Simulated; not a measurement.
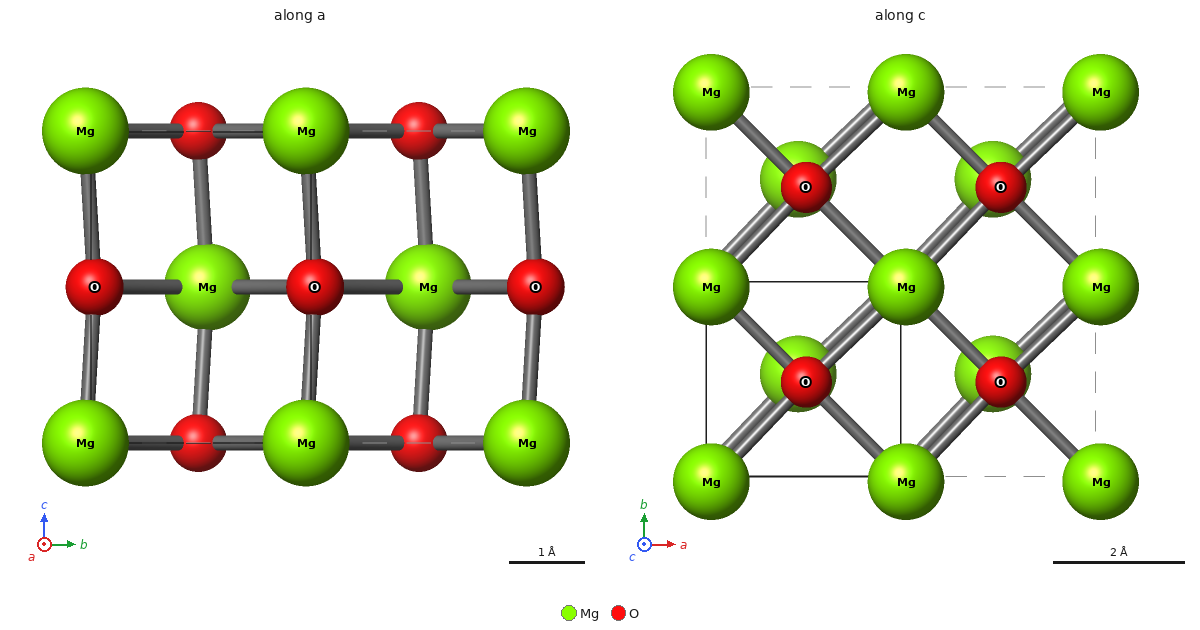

The crystal in a ball-and-stick representation, seen along the a axis and along the c axis. A block of 2×2×1 cells is shown, with one simulation cell in solid outline.

The run was set up as follows:
```yaml
crystal:
  lattice:
    - [0.0, -2.1071057205, -2.1071057205]
    - [0.0, 2.1071057205, -2.1071057205]
    - [4.2142114411, 0.0, 0.0]
  atoms:
    - { symbol: Mg, position: [0.4733046143, 0.5266953857, 0.5] }
    - { symbol: Mg, position: [0.0266953857, -0.0266953857, 0.0] }
    - { symbol: O, position: [0.5149601294, 0.4850398706, 0.0] }
    - { symbol: O, position: [-0.0149601294, 0.0149601294, 0.5] }
basis:
  ecutwfc: 420
kpoints:
  mp_grid: { grid: [8, 8, 6] }
hamiltonian:
  xc: pbesol
scf:
  occupations: { method: gaussian, width: 0.05 }
output:
  forces: true
  stress: true
  eigenvalues: true
```
Run as:
```sh
dft run input.yaml --threads 2 --pin off --max-ram 5120MiB --backend cpu --events-out ev --progress --plain --runs-dir out
```

Calculation details: DFT PBEsol, scalar-relativistic, plane waves, PAW; plane waves to 420 eV, an 8×8×6 k-point grid, Gaussian smearing of 0.05 eV, no spin polarisation.

Does it come out as a metal, or with a gap?

Answer. An insulator at this level, with a gap of 4.56 eV on the k-mesh (the true edges may lie between mesh points, so the gap can be somewhat smaller).

What is the pressure at this volume?

Answer. The computed pressure is 0.3 GPa (compressed: it would expand). The stress isn't hydrostatic: its largest component is 1.0 GPa in size.

Provenance: a measured structure from the Crystallography Open Database. The cell was then strained or its atoms displaced on purpose. It went into a calculation with the program.

At this level of theory the run's own cell isn't at rest (forces up to 0.8 eV/Å), so its distances can differ from those at equilibrium, the more so the softer the solid.

The PBEsol single point behind this (4 atoms in its input) needed 4 s of wall time on 2 threads of Intel Xeon at 2.5 GHz (Skylake/Cascade Lake), with a peak memory of 0.35 GiB. The host was shared with other jobs. The program was a development build.
